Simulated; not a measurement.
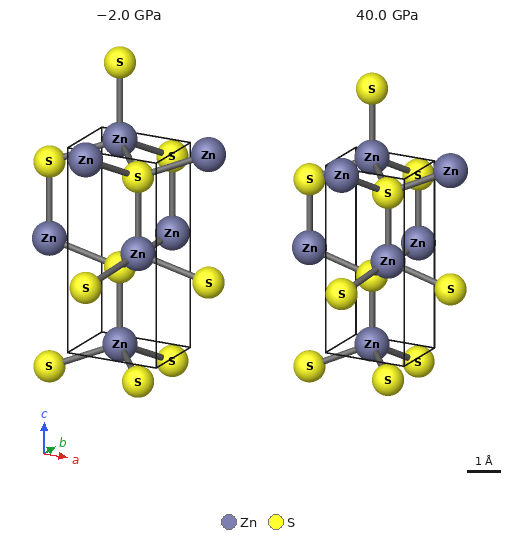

A crystal of ZnS (set up in P6_3mc), relaxed (cell and atoms) at several target pressures. The picture shows the first and the last member. Style: ball-and-stick. Shown: the cell of the calculation, slightly off an axis.

Computed with an electronic-structure code: DFT PBE, scalar-relativistic, plane waves, PAW. Settings: plane-wave cutoff 420 eV; k-point mesh 12 × 12 × 6; occupations gaussian; smearing width 0.02 eV; no spin polarisation; cell and atoms relaxed; force threshold 0.008 eV/Å.

```csv
pressure (GPa),volume (Å³/atom),a (Å),c (Å),band gap (eV)
−2.0,20.817,3.886,6.368,1.94
0.0,20.170,3.844,6.305,2.08
2.0,?,?,?,?
5.0,18.940,3.762,6.181,2.36
10.0,18.033,3.698,6.091,2.58
20.0,16.686,3.596,5.959,2.91
40.0,14.950,3.446,5.816,2.90
```

> Fill in the missing row.

Murnaghan's form V = V₀(1 + B′P/B₀)^(−1/B′), with V₀ = 20.170 Å³ from the row at zero pressure, fits the other rows with B₀ = 70.6 GPa and B′ = 3.91 (largest miss 0.032 Å³). At 2.0 GPa it gives 20.170 × (1 + 3.91 × 2.0/70.6)^(−1/3.91) = 19.635 Å³ per atom. The calculation gives 19.641 Å³/atom (a = 3.809 Å, c = 6.252 Å). The estimate is 0.006 Å³/atom too low. For the gap a parabola through the rows −2.0, 0.0, 5.0 gives 2.20 eV, and the calculation 2.20 eV (semilocal gaps, lower than measured ones as a rule). From the first member to the last: S–Zn 2.387 → 2.125 Å.

The whole series:

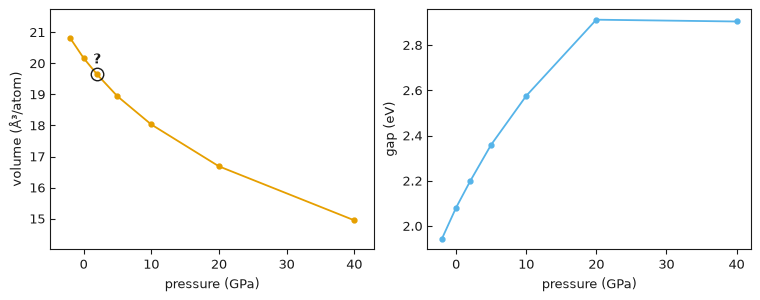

Whether another phase lies lower wasn't checked.

Time and hardware: 7 of the runs behind this (inputs of 4 atoms) took 18 to 37 s of wall time each (median 27 s), on one thread of Arm Neoverse V2 or Intel Xeon 6975P-C (Granite Rapids). For example: PBE cell relaxation, 35 s. Launch command: `dft run input.yaml --threads 1 --pin off --max-ram 2560MiB --backend cpu --events-out ev --progress --plain --runs-dir out`. The hosts were shared, and the program was a development build.
